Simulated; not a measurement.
System: InP, space group F-43m (No. 216).

Structure:
```xyz
2
Lattice="0.0000 2.9305 2.9305 2.9305 0.0000 2.9305 2.9305 2.9305 0.0000" Properties=species:S:1:pos:R:3 pbc="T T T"
In    0.0000    0.0000    0.0000
P     4.3957    4.3957    4.3957
```

Computed with an electronic-structure code: plane-wave DFT, no spin polarisation; elastic constants in Voigt order on the axes of the given cell. Level: r2SCAN.

- k mesh: 7×7×7
- occupations: fixed
- potentials: built-in PAW
- wave cutoff: 500 eV
- density cutoff: 2000 eV
- program settings: xc grid level 4, xc grid task forces

Predict the Young's modulus as a surface whose radius and colour give its value in each direction.

Over all directions E runs from 60 to 116 GPa, a ratio of 1.93. E is 60 GPa along x, y and z alike, and 116 GPa along the body diagonal x + y + z. The Hill averages are K = 76 GPa and G = 34 GPa; K/G = 2.21.

Stiffness matrix C (GPa), Voigt order:
```
       xx     yy     zz    yz    xz    xy
xx  105.2   61.4   61.4   0.0   0.0   0.0
yy   61.4  105.2   61.4   0.0   0.0   0.0
zz   61.4   61.4  105.2   0.0   0.0   0.0
yz    0.0    0.0    0.0  46.5   0.0   0.0
xz    0.0    0.0    0.0   0.0  46.5   0.0
xy    0.0    0.0    0.0   0.0   0.0  46.5
```

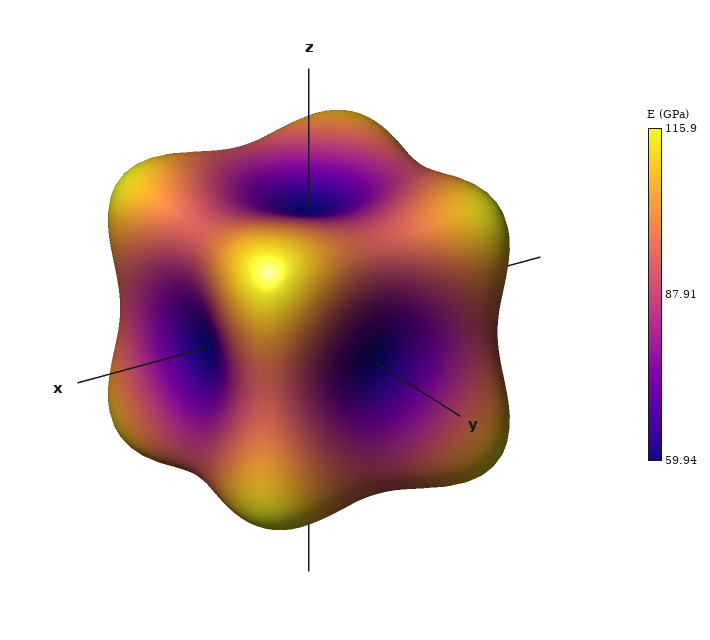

The r2SCAN elastic-constant run behind this (2 atoms in its input) took 32 s (wall time) on 2 threads of AMD EPYC 7B13 (Zen 3), with a peak memory of 0.6 GiB. The command was `dft run input.yaml --threads 2 --pin off --max-ram 5120MiB --backend cpu --events-out ev --progress --plain --runs-dir out`. The host was shared, and the program was a development build.
